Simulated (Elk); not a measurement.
**ZrB: 6 runs along one coordinate**

System: ZrB (Fm-3m, 2 atoms in the cell).
Method: Kohn-Sham DFT of a periodic cell, PBEsol, APW+lo converged, no spin polarisation (Elk 11.2.3 (patched build)).

The 6 runs differ only in the geometry, by an even scaling of the cell at fixed fractional positions. The structure derives from an entry of the Crystallography Open Database.

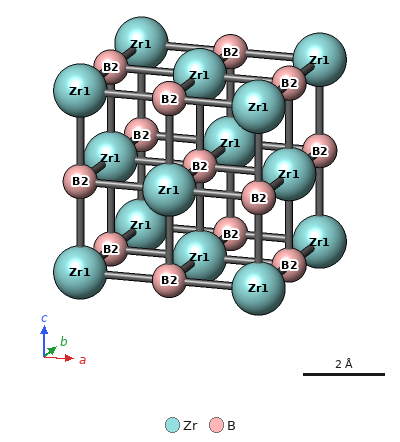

Figure 1. The structure of run 4 (ball-and-stick view of the cell 4 times as large as that of the calculation, set on its symmetry axes, seen slightly off an axis; atoms are numbered from 1 in the order of the input). An atom can appear more than once, as a periodic image.

## Input of run 4
```
tasks
  0

xctype
  22

rgkmax
  10.0

gmaxvr
  20.0

lmaxapw
  10

lmaxo
  8

nrmtscf
  1.5

nxlo
  2

lorbcnd
  .true.

nempty
  8

epspot
  1e-06

epsengy
  1e-05

maxscl
  120

stype
  3

swidth
  0.001837466

tforce
  .true.

sppath
  './'

avec
  0.00000000000 4.42271086411 4.42271086411
  4.42271086411 0.00000000000 4.42271086411
  4.42271086411 4.42271086411 0.00000000000

atoms
  2
  'Zr.in'
  1
  0.0000000000 0.0000000000 0.0000000000   0.000 0.000 0.000
  'B.in'
  1
  0.5000000000 0.5000000000 0.5000000000   0.000 0.000 0.000

ngridk
  10 10 10
```

Command:
```bash
OMP_NUM_THREADS=2 elk
```

Lattice vectors (Å) and fractional positions of run 4:
```
   0.000000    2.340398    2.340398
   2.340398    0.000000    2.340398
   2.340398    2.340398    0.000000
Zr  0.000000  0.000000  0.000000
B   0.500000  0.500000  0.500000
```

Run 3 has the same physical settings and fractional positions; its lattice vectors (Å) are:
```
   0.000000    2.309396    2.309396
   2.309396    0.000000    2.309396
   2.309396    2.309396    0.000000
```

## Results, with one run withheld

```csv
run,volume per atom (Å³),"free energy per atom, from the lowest run given (meV)"
1,11.814,282.26
2,12.065,212.27
3,12.317,?
4,12.819,60.42
5,13.071,26.59
6,13.322,0.00
```

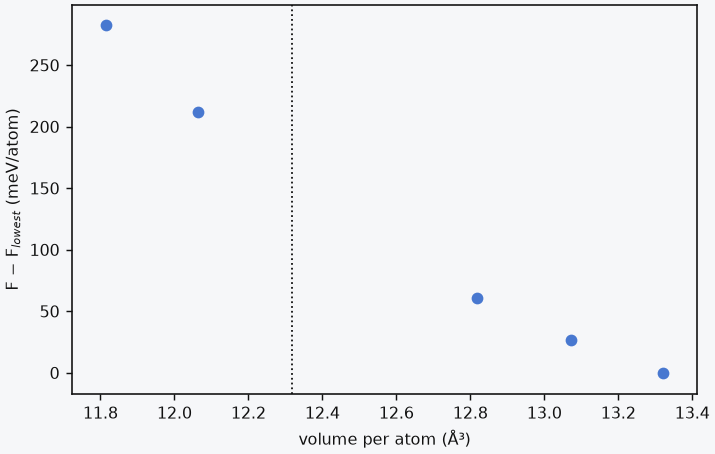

Figure 2. Free energy per atom of the runs given; the dotted line marks run 3.

What should run 3 give?

A cubic polynomial in V^(−2/3) (the Birch–Murnaghan form), fitted to the 5 runs given, misses them by at most 0.04 meV per atom. With x = V^(−2/3) − 0.18472 Å⁻², it reads F = 97.055 + 18284 x + 5.8298e+05 x² − 2.2113e+05 x³ (meV per atom). At run 3 it gives 152.34 meV per atom, and the run itself gives 152.50. The fit has no minimum inside this range.

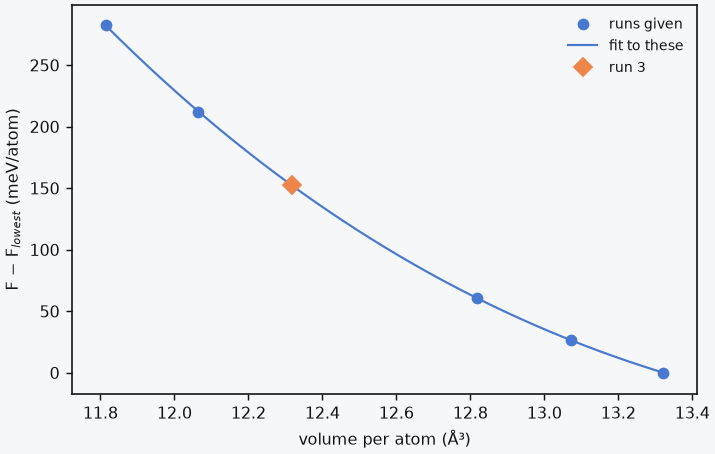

Figure 3. The fit and the withheld run.

## End of the output (run 3)
```
[...]
 core                        :    30.00000000
 valence                     :    15.00000000
 interstitial                :    3.369945393
 muffin-tins (core leakage)
  species : 1 (Zr)
   atom 1                    :    37.87788419     (  0.8883571336E-05)
  species : 2 (B)
   atom 1                    :    3.752170416     (  0.1661564131E-03)
 total in muffin-tins        :    41.63005461
 total calculated charge     :    44.99982708
 total charge                :    45.00000000
 error                       :   0.1729248290E-03

┌──────────────────────────────┐
│ Self-consistent loop stopped │
└──────────────────────────────┘

Warning : core states of species 2 leak from the muffin-tin :   0.1661564131E-03

Wrote STATE.OUT

Warning : forces can be off the total's slope at a low rgkmax or by a GGA

Forces :
 species :    1 (Zr)
  atom :    1
   Hellmann-Feynman          :     0.00000000    0.00000000    0.00000000
   IBS                       :    -0.00000000    0.00000000   -0.00000000
   total force               :    -0.00000000    0.00000000    0.00000000
   total magnitude           :     0.00000000
 species :    2 (B)
  atom :    1
   Hellmann-Feynman          :    -0.00000000    0.00000000    0.00000000
   IBS                       :     0.00000000   -0.00000000   -0.00000000
   total force               :     0.00000000   -0.00000000   -0.00000000
   total magnitude           :     0.00000000
```

The program warns: core states of species 2 leak from the muffin-tin; forces can be off the total's slope: 2 to 8 per cent in diamond at rgkmax 7 and under, 4e-4 Ha/bohr in iron by PBE: check them with a larger rgkmax.

Run times: 6 timed runs behind this (PBEsol equation of state; inputs of 2 atoms) took 34 to 41 s of wall time each (median 37 s), on 2 threads of Arm Neoverse V2. The hosts were shared with other jobs.
